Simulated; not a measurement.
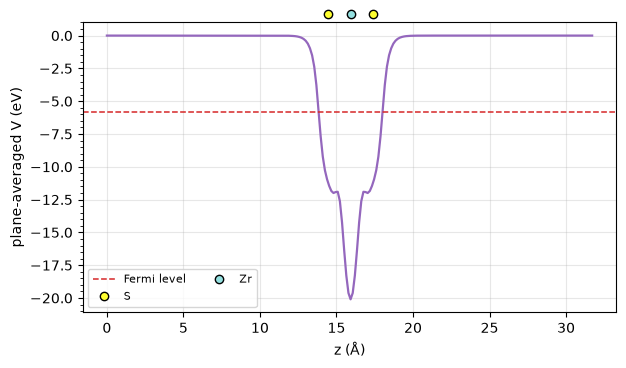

ZrS₂ (slab). Plane average of the electrostatic potential energy of an electron across the slab. Circles mark the heights of the atoms.

Changed on purpose from its base cell (strain along x -0.020, atoms relaxed).

Theory: DFT PBE+D3(BJ), scalar-relativistic, plane waves, PAW.

Input file:

```
crystal:
  lattice:
    - [3.5751941914, 0.0, 0.0]
    - [-1.7875970957, 3.1593969319, 0.0]
    - [0.0, 0.0, 31.8428175488]
  atoms:
    - { symbol: S, position: [0.6666666667, 0.3333333333, 0.4541869491] }
    - { symbol: Zr, position: [0.0, 0.0, 0.5] }
    - { symbol: S, position: [0.3333333333, 0.6666666667, 0.5458130509] }
  periodic: [true, true, false]
basis:
  ecutwfc: 420
kpoints:
  mp_grid: { grid: [12, 12, 1] }
  band_path:
    path:
      - [0, 0, 0]
      - [0.5, 0, 0]
      - [0.3333333333333, 0.3333333333333, 0]
      - [0, 0, 0]
    npoints: 8
hamiltonian:
  xc: pbe
  dispersion: d3bj
scf:
  occupations: { method: gaussian, width: 0.02 }
output:
  forces: true
  stress: true
  eigenvalues: true
  write_density: true
  write_potential: true
  elf: true
  volumetric_format: npy
relax:
  adjacent_minimum: "off"
  f_tol: 0.01
  max_steps: 40
```

Run with:

```sh
dft run input.yaml --threads 1 --pin off --max-ram 2560MiB --backend cpu --events-out ev --progress --plain --runs-dir out
```

The fields are those of the relaxed geometry.

Question: How far above the Fermi level of the calculation is the vacuum level?

Answer: 5.8 eV. The slab has a gap, so where the Fermi level lies in it, or at its edge, is a convention, and this isn't a work function in the metallic sense.

Question: How thick is the slab, and how wide the vacuum?

Answer: The outermost nuclei are 3.0 Å apart, in 3 atomic planes; the rest of the cell's height, 28.9 Å, is vacuum.

Cost: the PBE+D3(BJ) relaxation behind this (3 atoms in its input) took 80 s on one thread of Arm Neoverse V1, with a peak memory of 0.61 GiB. The host was shared, so the time is rough. The program was a development build.
